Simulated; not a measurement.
```yaml
crystal:
  lattice:
    - [1.34437, 2.32851, 4.02869]
    - [1.34437, 2.32851, -4.02869]
    - [-5.37747, 0.00000, 0.00000]
  atoms:
    - { symbol: Mn, position: [0.00000, 0.00000, 0.50000] }
    - { symbol: Mn, position: [0.00000, 0.00000, 0.00000] }
    - { symbol: Mn, position: [0.50000, 0.50000, 0.50000] }
    - { symbol: Mn, position: [0.50000, 0.50000, 0.00000] }
    - { symbol: Ga, position: [0.58333, 0.08333, 0.66667] }
    - { symbol: Ga, position: [0.58333, 0.08333, 0.16667] }
    - { symbol: Ga, position: [0.08333, 0.58333, 0.66667] }
    - { symbol: Ga, position: [0.08333, 0.58333, 0.16667] }
```

Space group P-6m2; a cell that goes back to a database of computed crystals (as listed there, or changed since), not necessarily the ambient phase; spin-polarised.

Level of theory: DFT PBEsol, scalar-relativistic, plane waves, PAW.

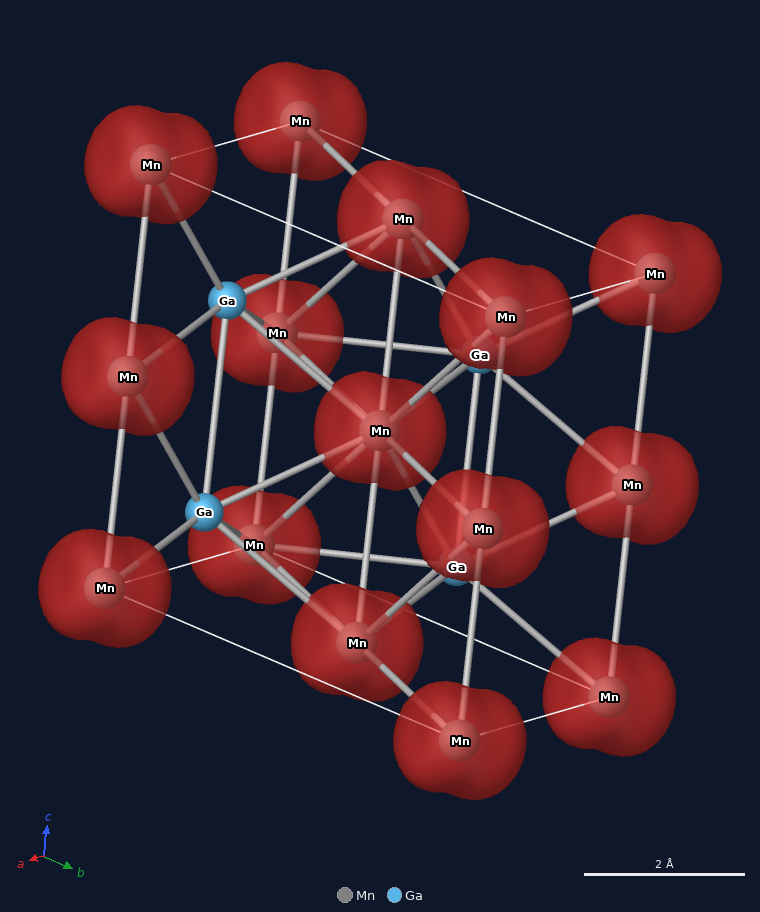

MnGa. Isosurfaces of the spin density (up minus down) at +0.2 (red) and −0.2 e/Å³ (blue), seen slightly off an axis. Sticks mark near contacts.

### Describe the spin distribution.

The largest spin moments sit on Mn: +1.7 μB (×4) in one cell of 8 atoms, with smaller moments on other sites: Ga (up to −0.06 μB): parallel moments (a ferromagnetic arrangement) in this solution. The cell of the calculation (8 atoms) carries 6.7 μB of net spin moment. Only one sign reaches the isovalue.

The PBEsol single point behind this (8 atoms in its input) took 63 s of wall time on 2 threads of Intel Xeon 6975P-C (Granite Rapids), with a peak memory of 1.2 GiB. Command: `dft run input.yaml --threads 2 --pin off --max-ram 5120MiB --backend cpu --events-out ev --progress --plain --runs-dir out`. The host was shared, so the time is rough. The program was a development build.
